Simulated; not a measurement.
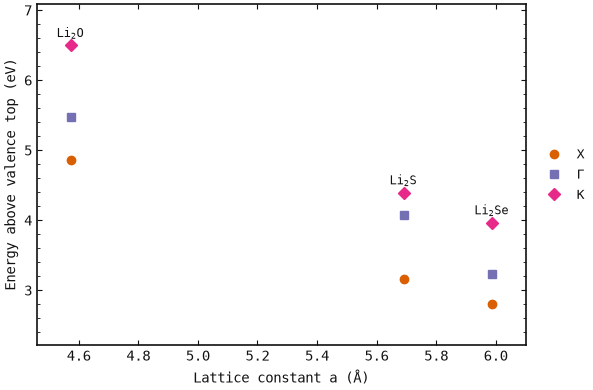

Lowest conduction level at each named k point, counted from the valence-band top at Γ, for three antifluorite-type crystals against the lattice constant, each in a cell relaxed with r2SCAN. All by the program with LDA, without spin-orbit coupling, no moments; potentials: built-in PAW set.

How does the value at Γ change from O to Se?

Answer. Li$_{2}$O 5.47, Li$_{2}$S 4.07 and Li$_{2}$Se 3.23 eV: it falls at each step to the heavier element.

With the valence top at Γ, which of these have their lowest conduction level there too?

Answer. Not one of them; Li$_{2}$O has it at X, Li$_{2}$S has it at X and Li$_{2}$Se has it at X.

| compound | a (Å) | k mesh | X (eV) | Γ (eV) | K (eV) |
| --- | --- | --- | --- | --- | --- |
| Li$_{2}$O | 4.573 | 10×10×10 | 4.86 | 5.47 | 6.50 |
| Li$_{2}$S | 5.691 | 8×8×8 | 3.17 | 4.07 | 4.39 |
| Li$_{2}$Se | 5.987 | 8×8×8 | 2.81 | 3.23 | 3.96 |

The PAW data sets were made with another functional. LDA, GGA and most meta-GGA functionals understate gaps. Li$_{2}$Se: spin-orbit coupling is left out, which matters for Se.

Timing: 3 timed runs behind this (LDA single point; inputs of 3 atoms) took 0.58 to 1.2 s of wall time each, on 2 threads of Arm Neoverse N1 or Arm Neoverse V1 (where recorded). Some hosts were shared with other jobs. The program was a development build.
